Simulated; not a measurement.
## Mending a single-point calculation on Ta2O5

System: Ta2O5 (P1, 7 atoms in the cell).
Method of run 1: DFT, PBEsol, plane waves, PAW, no spin polarisation.

The structure derives from a Materials Project entry. Some settings of this run were made unusual or wrong on purpose. Text and figures count atoms from 1; the logs count them from 0 in places.

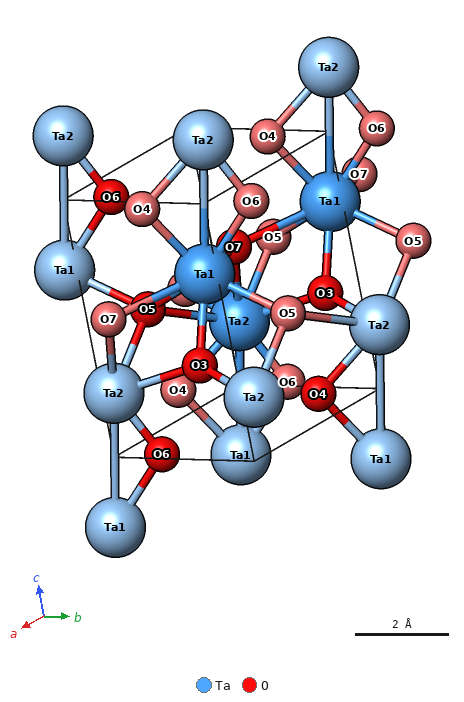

Figure 1. The structure as given in the input (ball-and-stick view of the cell of the calculation, set on other vectors, seen at an oblique angle; neighbours outside the cell are drawn fainter; atoms are numbered from 1 in the order of the input). An atom can appear more than once, as a periodic image.

**The input, run 1**
```yaml
crystal:
  lattice:
    - [2.9621467559, -2.5380406594, 0.0166874682]
    - [2.9621467559, 2.5380406594, 0.0166874682]
    - [-2.6788125954, 0.0, 5.0872750641]
  atoms:
    - { symbol: Ta, position: [0.2312115468, 0.1509661098, 0.2922341406] }
    - { symbol: Ta, position: [0.8490338902, 0.7687884532, 0.7077658594] }
    - { symbol: O, position: [0.6450272121, 0.2359959075, 0.6263426875] }
    - { symbol: O, position: [0.2531095628, 0.1237850188, 0.9311737103] }
    - { symbol: O, position: [0.284235157, 0.7394397284, 0.4748594126] }
    - { symbol: O, position: [0.8998898666, 0.7705653226, 0.0185451149] }
    - { symbol: O, position: [0.7876789779, 0.3786476733, 0.3233761377] }
basis:
  ecutwfc: "80 eV"
kpoints:
  mp_grid: { grid: [8, 8, 6] }
hamiltonian:
  xc: pbesol
scf:
  occupations: { method: gaussian, width: 0.05 }
  max_iter: 60
output:
  forces: true
  eigenvalues: true
  stress: true
```

Launched with:
```bash
dft run input.yaml --threads 2 --pin off --max-ram 5120MiB --backend cpu --events-out ev --progress --plain --runs-dir out
```

Hardware: 2 threads of Arm Neoverse V1, 24 GiB of memory available, shared host.

**Output, shortened to warnings, some set-up lines, iterations and results (run 1)**
```
Warning: basis.ecutwfc = 80 eV is below the records' recommended 420 eV, and the density's cutoff is lower with it unless basis.ecutrho_ratio is high enough to keep the records' density cutoff: compare with a run at a higher cutoff
Basis set: ecut = 80 eV, 125 PW (Γ), exchange–correlation on 24×24×36 points (8 copies of the dense FFT grid, shifted against one another)
Symmetry: 1 space group operations
k-points: 196 of 384 (time reversal used)
Initial density: superposition of atomic densities (neutral atoms: chi_scale 0, normalization atom), corrected by the library's trained network
[...]
SCF iter   1: F=—  HF=-22094.252726 eV  |F-HF|=—  |Δ(HF+E_count)|=         —  Δρ=7.26e-1  dr2=2.73e2  ethr=1.77e-3  ⟨swp⟩=1.0  Hψ=24457  notcnv=0
SCF iter   2: F=—  HF=-21934.925125 eV  |F-HF|=—  |Δ(HF+E_count)|=    1.59e2  Δρ=8.66e-2  dr2=6.44e0  ethr=1.77e-3  ⟨swp⟩=5.0  Hψ=25163  notcnv=0  defer=370
SCF iter   3: F=—  HF=-21933.036160 eV  |F-HF|=—  |Δ(HF+E_count)|=    1.89e0  Δρ=3.41e-2  dr2=7.91e-1  ethr=1.77e-3  ⟨swp⟩=2.2  Hψ=13126  notcnv=0  defer=250
SCF iter   4: F=—  HF=-21932.814835 eV  |F-HF|=—  |Δ(HF+E_count)|=   2.21e-1  Δρ=3.30e-3  dr2=7.63e-3  ethr=1.41e-3  ⟨swp⟩=2.2  Hψ=10592  notcnv=0  defer=277
SCF iter   5: F=—  HF=-21932.817229 eV  |F-HF|=—  |Δ(HF+E_count)|=   2.39e-3  Δρ=7.56e-4  dr2=6.49e-4  ethr=1.36e-5  ⟨swp⟩=2.1  Hψ=10637  notcnv=0  defer=82
SCF iter   6: F=—  HF=-21932.817406 eV  |F-HF|=—  |Δ(HF+E_count)|=   1.78e-4  Δρ=2.08e-4  dr2=5.33e-5  ethr=1.16e-6  ⟨swp⟩=2.1  Hψ=8936  notcnv=0  defer=82
SCF iter   7: F=—  HF=-21932.823381 eV  |F-HF|=—  |Δ(HF+E_count)|=   5.97e-3  Δρ=7.15e-5  dr2=4.65e-6  ethr=9.53e-8  ⟨swp⟩=2.4  Hψ=11433  notcnv=0  defer=82
SCF iter   8: F=—  HF=-21932.823381 eV  |F-HF|=—  |Δ(HF+E_count)|=   8.96e-7  Δρ=1.43e-5  dr2=2.24e-7  ethr=8.30e-9  ⟨swp⟩=2.0  Hψ=9291  notcnv=0  defer=82
SCF iter   9: F=-21932.823382 eV  HF=-21932.823382 eV  |F-HF|=6.82e-9  |Δ(HF+E_count)|=   8.56e-8  Δρ=4.34e-6  dr2=1.59e-8  ethr=1.79e-10  ⟨swp⟩=7.9  Hψ=27043  notcnv=0
SCF 1 converged in 9 iterations: F = -21932.823382 eV  dr2 = 1.59e-8
SCF converged after 9 iterations
Free energy (F): -21932.823382 eV
Harris-Foulkes:  -21932.823382 eV  (|F-HF|=6.82e-9)
Internal energy: -21932.823382 eV  (E = F + TS)
E sigma→0 (E₀):  -21932.823382 eV
Fermi energy:    16.458692 eV
--- Per-component energies (eV) ---
  E_band       = -330.675060
  E_kinetic    = 1455.081772
  E_local      = -2073.343292  (includes V_loc(G=0)·N_el)
  E_nonlocal   = 86.942353
  E_hartree    = 647.791905
  E_xc         = -790.210833
  E_vxc        = -876.952012  (∫ρ·V_xc dr)
  E_paw        = -17131.026392  (= ΣΔE_a)
  E_vpaw       = -218.192766  (= ΣTr[D̂ρ^β])
  E_aug_tail   = 0.203846  (compensation charges beyond the density's cutoff)
  E_ewald      = -4128.866473
  E_core_change = 0.603732  (= ΣΔE_core)
  E_smearing   = -0.000000  (= −TS)
  E_closure    = -0.000000  (closes the sum)
  Σ components = -21932.823382   (vs F -21932.823382, Δ=0.00e0)
--- Forces (eV/Å), atoms counted from 1 ---
  atom   1  Ta    -0.50997982     0.75250992    -2.41196373
  atom   2  Ta     7.86182527     5.57291317   -12.40016720
  atom   3  O     -2.43109201    -0.36979874    -3.10063357
  atom   4  O    -11.85849701     1.67684947     2.97125727
  atom   5  O      4.11944596    -3.86993163    -0.88425640
  atom   6  O     -0.32392070    -0.27916795    11.37368515
  atom   7  O      3.14178153    -3.48301350     4.45188381
  max |Σ_I F_I| component: 4.37e-4 eV/Å
--- Stress (GPa, compression-positive) ---
     -105.839318     -16.467506     -40.642077
      -16.467506     -75.542830      16.511813
      -40.642078      16.511814     -78.849569
  P = ⅓ Tr σ = -86.7439 GPa (-867.439 kbar)
```

What went wrong, and how is the input to be mended?

Answer. A setting was made wrong on purpose: a cutoff far too low (`basis.ecutwfc`). The plane-wave basis is far from complete, so energies, forces and above all the stress are wrong. The run converged all the same; its numbers are those of the faulty input and shouldn't be used. The program warns: the cutoff is below the recommended one.

A run of the same system that converges differs from this input as follows (lines with − go, lines with + come):
```diff
-  ecutwfc: "80 eV"
+  ecutwfc: 420
-  max_iter: 60
```

**Output, shortened to warnings, some set-up lines, iterations and results (run 2)**
```
Basis set: ecut = 420 eV, 1519 PW (Γ), exchange–correlation on 54×54×80 points (8 copies of the dense FFT grid, shifted against one another)
Symmetry: 1 space group operations
k-points: 196 of 384 (time reversal used)
Initial density: superposition of atomic densities (neutral atoms: chi_scale 0, normalization atom), corrected by the library's trained network
[...]
SCF iter   1: F=—  HF=-22421.350675 eV  |F-HF|=—  |Δ(HF+E_count)|=         —  Δρ=1.95e-2  dr2=2.55e-1  ethr=1.77e-3  ⟨swp⟩=6.0  Hψ=28656  notcnv=0
SCF iter   2: F=—  HF=-22421.303220 eV  |F-HF|=—  |Δ(HF+E_count)|=   4.75e-2  Δρ=6.35e-3  dr2=2.31e-2  ethr=4.55e-4  ⟨swp⟩=2.2  Hψ=11954  notcnv=0  defer=388
SCF iter   3: F=—  HF=-22421.299620 eV  |F-HF|=—  |Δ(HF+E_count)|=   3.60e-3  Δρ=2.66e-3  dr2=3.82e-3  ethr=4.12e-5  ⟨swp⟩=2.0  Hψ=10547  notcnv=0  defer=192
SCF iter   4: F=—  HF=-22421.299866 eV  |F-HF|=—  |Δ(HF+E_count)|=   2.46e-4  Δρ=1.32e-3  dr2=1.13e-3  ethr=6.83e-6  ⟨swp⟩=2.6  Hψ=10933  notcnv=0  defer=192
SCF iter   5: F=—  HF=-22421.299683 eV  |F-HF|=—  |Δ(HF+E_count)|=   1.83e-4  Δρ=2.85e-4  dr2=6.92e-5  ethr=2.02e-6  ⟨swp⟩=2.0  Hψ=9608  notcnv=0  defer=192
SCF iter   6: F=—  HF=-22421.299695 eV  |F-HF|=—  |Δ(HF+E_count)|=   1.22e-5  Δρ=1.08e-4  dr2=9.25e-6  ethr=1.24e-7  ⟨swp⟩=2.1  Hψ=9274  notcnv=0  defer=192
SCF iter   7: F=—  HF=-22421.299697 eV  |F-HF|=—  |Δ(HF+E_count)|=   1.90e-6  Δρ=6.60e-5  dr2=3.20e-6  ethr=1.65e-8  ⟨swp⟩=2.0  Hψ=10345  notcnv=0  defer=192
SCF iter   8: F=—  HF=-22421.299696 eV  |F-HF|=—  |Δ(HF+E_count)|=   1.49e-7  Δρ=2.32e-5  dr2=4.03e-7  ethr=5.71e-9  ⟨swp⟩=2.0  Hψ=9830  notcnv=0  defer=192
SCF iter   9: F=-22421.299697 eV  HF=-22421.299697 eV  |F-HF|=6.38e-9  |Δ(HF+E_count)|=   1.23e-7  Δρ=6.33e-6  dr2=3.49e-8  ethr=1.79e-10  ⟨swp⟩=8.4  Hψ=25985  notcnv=0
SCF 1 converged in 9 iterations: F = -22421.299697 eV  dr2 = 3.49e-8
SCF converged after 9 iterations
Free energy (F): -22421.299697 eV
Harris-Foulkes:  -22421.299697 eV  (|F-HF|=6.38e-9)
Internal energy: -22421.299697 eV  (E = F + TS)
E sigma→0 (E₀):  -22421.299697 eV
Fermi energy:    12.026604 eV
--- Per-component energies (eV) ---
  E_band       = -341.627086
  E_kinetic    = 1605.016446
  E_local      = -3200.947707  (includes V_loc(G=0)·N_el)
  E_nonlocal   = 277.318009
  E_hartree    = 1130.127585
  E_xc         = -796.980910
  E_vxc        = -873.421016  (∫ρ·V_xc dr)
  E_paw        = -17307.582919  (= ΣΔE_a)
  E_vpaw       = -409.859208  (= ΣTr[D̂ρ^β])
  E_aug_tail   = 0.012539  (compensation charges beyond the density's cutoff)
  E_ewald      = -4128.866473
  E_core_change = 0.603732  (= ΣΔE_core)
  E_smearing   = -0.000000  (= −TS)
  E_closure    = -0.000000  (closes the sum)
  Σ components = -22421.299697   (vs F -22421.299697, Δ=0.00e0)
--- Forces (eV/Å), atoms counted from 1 ---
  atom   1  Ta     2.31587168    -0.21053215    -1.80584002
  atom   2  Ta     3.26443977     0.99200352    -4.61429956
  atom   3  O     -0.58175857    -0.26151445     0.94903422
  atom   4  O     -1.67133635    -0.00156466     1.10914214
  atom   5  O      0.09618553    -0.13270242     0.03543748
  atom   6  O     -2.94914900    -0.39388597     3.87718758
  atom   7  O     -0.47430992     0.00815589     0.44932237
  max |Σ_I F_I| component: 5.69e-5 eV/Å
--- Stress (GPa, compression-positive) ---
        3.342688      -2.336804      -2.174528
       -2.336804       0.599466       0.755567
       -2.174528       0.755566      12.785660
  P = ⅓ Tr σ = 5.5759 GPa (55.759 kbar)
```

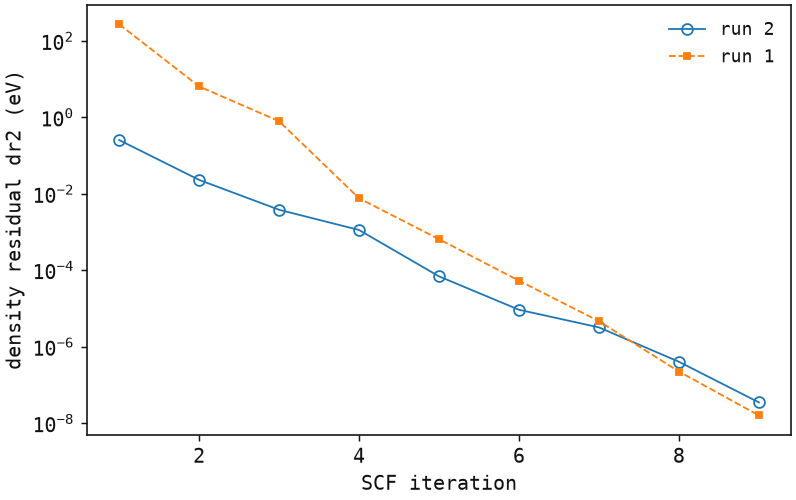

Figure 2. Convergence of the two runs: density residual dr2 against the SCF iteration. Run 2 takes 9 iterations in all, and run 1 takes 9.

**The two runs side by side**

| quantity | run 1 | run 2 |
| --- | --- | --- |
| outcome | converged | converged |
| free energy per atom (eV) | −3133.2605 | −3203.0428 |
| gap on the mesh (eV) | 0.46 | 2.20 |
| pressure (GPa) | −86.74 | 5.58 |
| largest force (eV/Å) | 15.704 | 5.739 |
| SCF iterations | 9 | 9 |
| irreducible k-points | 196 | 196 |
| plane waves at Γ | 125 | 1519 |
| wall time (shared host) | 5.2 s | 26 s |

The free energy of run 2 is 69782.3 meV per atom lower, which comes mainly from the change of cutoff or grids; a solver setting shouldn't move a converged energy. The gap on the mesh goes from 0.46 to 2.20 eV. The pressure goes from −86.74 to 5.58 GPa. The largest force goes from 15.704 to 5.739 eV/Å. More plane waves can only lower the energy of a fixed Hamiltonian, so the higher cutoff gives the lower value. The lower cutoff gives the lower pressure, as an incomplete plane-wave basis does (Pulay stress). The number of SCF iterations is the same. The plane waves at Γ go from 125 to 1519. On the same kind of shared host run 2 took about 4.9 times as long.

Notes on run 2: Spin–orbit coupling is left out, which matters for Ta.
